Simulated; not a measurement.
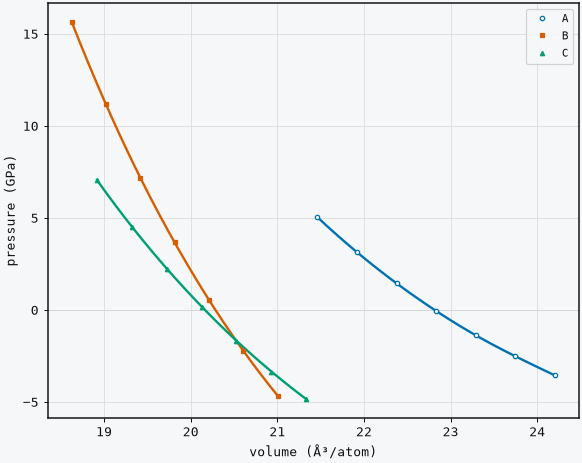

The plot gives the computed pressure against volume, with one curve for each compound, for Ge, Si and SnPt (all in space group P6_3/mmc (No. 194)). The labels are replaced by letters.

Method: plane-wave DFT, no spin polarisation; energies at scaled volumes of the given cell, shape and fractions fixed, counted from the fit's minimum, third-order Birch-Murnaghan fit. Level: r2SCAN.

- occupations: Fermi–Dirac
- smearing width: 0.05 eV
- potentials: built-in PAW
- wave cutoff: 500 eV
- density cutoff: 2000 eV

### Which letter stands for which compound?

A: Ge; B: SnPt; C: Si.

Caveats: spin-orbit coupling left out, heavy elements (SnPt); shape and atomic fractions are frozen while scaling, which makes layered, chain and framework solids too stiff.

Time and hardware: 3 timed runs behind this (r2SCAN equation of state; inputs of 4 atoms) took 35 to 70 s of wall time each, on 1 to 2 threads of various Arm Neoverse and Intel Xeon processors. The hosts were shared, so the times are rough. The program was a development build.
